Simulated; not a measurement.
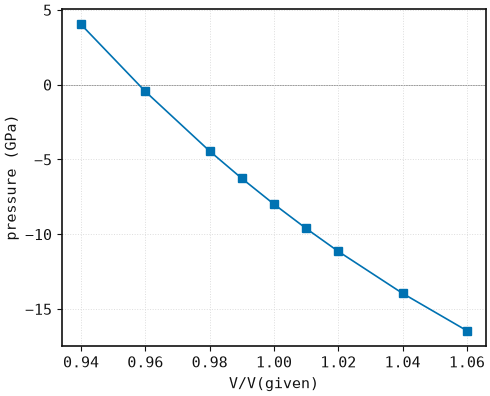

The plot gives the computed pressure against V/V(given).

How it was computed, with an electronic-structure code: periodic Kohn-Sham DFT of a crystal at fixed atoms, scaled to the stated factor times the given cell; pressure positive in compression, energy less spherical unpolarised free atoms. Level: LDA.

> For which of these solids was it computed?
A. LaZn, Pm-3m (No. 221), 26.4 Å³/atom
B. MgS, Fm-3m (No. 225), 17.6 Å³/atom
C. BePd, Pm-3m (No. 221), 11.1 Å³/atom

C, BePd: pressure from −16.5 GPa to 4.0 GPa. The others give: MgS, pressure from −5.762 GPa to 1.661 GPa; LaZn, pressure from −6.120 GPa to −1.164 GPa.

For LaZn, limits of the calculation: PAW files made with PBE; no spin-orbit coupling on heavy atoms; the volumes run don't bracket the minimum of the energy, so any equilibrium value is extrapolated.

Run times: 22 timed runs behind this (inputs of 2 atoms) needed 2.1 to 14 s of wall time each (median 4.9 s), on one thread of Arm Neoverse V1 or Arm Neoverse V2. The hosts were shared with other jobs. The program was a development build.
